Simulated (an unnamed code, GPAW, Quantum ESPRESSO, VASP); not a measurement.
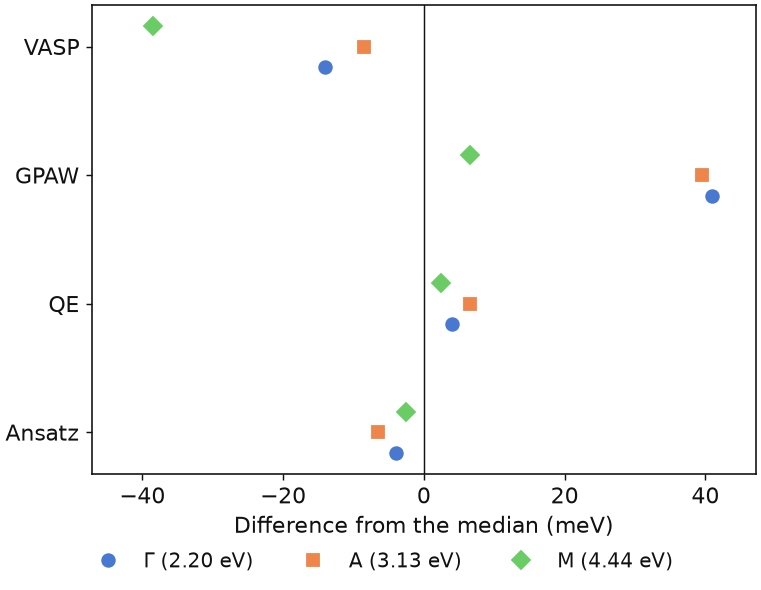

Lowest conduction level at each named k point, counted from the valence-band top at Γ, for Al2O3, space group P-3m1, 5 atoms in the cell; a = 3.017 Å, c = 7.575 Å (hexagonal axes). Four programs ran LDA (no spin polarisation, no spin-orbit coupling) on the same cell and 10×10×4 k mesh. The plot shows each result less the median of the plane-wave runs, which the legend gives. The cell is at −8 GPa in the unnamed code.

How well do the programs agree?

Answer. The plane-wave programs (unnamed code, VASP, GPAW and Quantum ESPRESSO) agree within 56 meV at these points.

| program | kind | valence electrons | Γ (eV) | A (eV) | M (eV) |
| --- | --- | --- | --- | --- | --- |
| unnamed code | plane waves | 24 | 2.198 | 3.127 | 4.441 |
| Quantum ESPRESSO | plane waves | 24 | 2.206 | 3.140 | 4.446 |
| GPAW | plane waves | 24 | 2.243 | 3.173 | 4.450 |
| VASP | plane waves | 24 | 2.188 | 3.125 | 4.405 |

Settings. Unnamed-code PAW, 420 eV cutoff, Fermi-Dirac smearing of 0.05 eV (unnamed code). GBRV 1.5 LDA, 612 eV cutoff, Fermi-Dirac smearing of 0.05 eV (Quantum ESPRESSO 7.5). the program's PAW data sets (release 1.2.1) made for this functional, 800 eV cutoff, Gaussian smearing of 0.05 eV (GPAW 26.7.0). VASP PAW LDA potentials, release 64 (Al, O), 520 eV cutoff, Gaussian smearing of 0.02 eV (VASP 6.6.1).

LDA, GGA and most meta-GGA functionals understate gaps. The usual form of Al2O3 is corundum. The unnamed code: the PAW data sets were made with another functional.

Run times:

- unnamed code: 7.2 s of wall time on 1 thread of an Intel Xeon at 2.3 GHz, started by `dft run input.yaml --threads 1 --pin off --max-ram 3584MiB --backend cpu --events-out ev --progress --plain --runs-dir out`.
- VASP: on 4 cores (one MPI rank each) of an Intel Xeon Platinum 8259CL (Skylake/Cascade Lake), started by `mpirun -np 4 vasp_std > vasp.out`.
- GPAW: on 1 thread of an Arm Neoverse V2, started by `OMP_NUM_THREADS=1 python run.py`.
- Quantum ESPRESSO: on 2 cores (one MPI rank each) of an Intel Xeon Platinum 8259CL (Skylake/Cascade Lake), started by `OMP_NUM_THREADS=1 mpirun -n 2 pw.x -nk 2 -in pw.in > pw.out`.

Each run was timed once on a host shared with other jobs, which can slow it. A time includes anything else that the run computed. The unnamed code was a development build.
